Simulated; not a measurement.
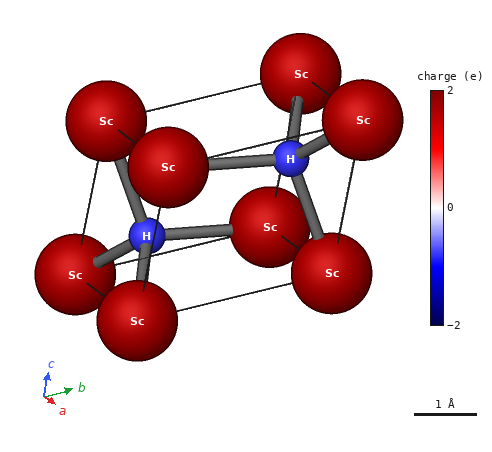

We look at a ball-and-stick model of the crystal slightly off an axis. Thin lines show the simulation cell, with boundary atoms drawn in all their periodic places. The atoms of this ScH₂ cell are coloured by their Bader charge.

Method used: DFT, PAW plane waves, PBE. It ran with plane waves to 420 eV, the zone sampled with 12×12×12 points, Fermi-Dirac smearing of 0.1 eV, no spin polarisation.

### Which way does the charge move?

Most positive: Sc; most negative: H. Charges: about Sc +1.6 e; H -0.8 e.

Its origin is a structure as deposited in the Crystallography Open Database, scaled to 101.1 % of the listed volume. The atoms were relaxed in a fixed cell with DFT, PAW plane waves, PBE.

Timing: the run behind this (3 atoms in its input) took 4.8 s of wall time on 2 threads of AMD EPYC 9R45 (Zen 5). The host was shared, and the program was a development build.
